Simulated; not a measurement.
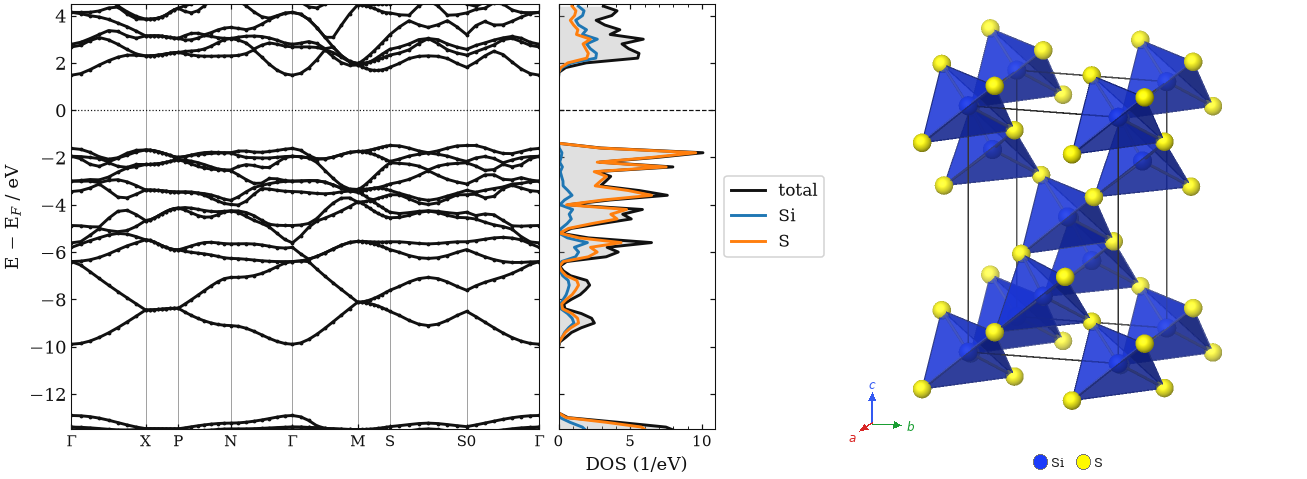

Describe the figure.

Band structure and density of states of SiS$_{2}$, space group I-42d (No. 122), 6 atoms in the cell, beside the structure. Level of theory: DFT, PBE, all-electron LAPW, scalar-relativistic, no spin polarisation, 5×5×6 k mesh. Energies are counted from the Fermi level. The path runs straight from each named point to the next. The partial curves are projected on atomic shells.

The material is gapped. The gap along this path is 2.97 eV and indirect, from the valence-band top at S to the conduction-band bottom at Γ; the smallest direct gap is 3.10 eV, at Γ. The top valence level at S is a single band, not degenerate (spin aside). The top valence band spans 0.6 eV and the lowest conduction band 1.1 eV. The direct gaps are 3.31 eV at S0, 3.31 eV at S and 3.10 eV at Γ.

Run time: the run behind this (6 atoms in its input) took 46 s (wall time) on 2 threads (processor not recorded). The program was a development build.
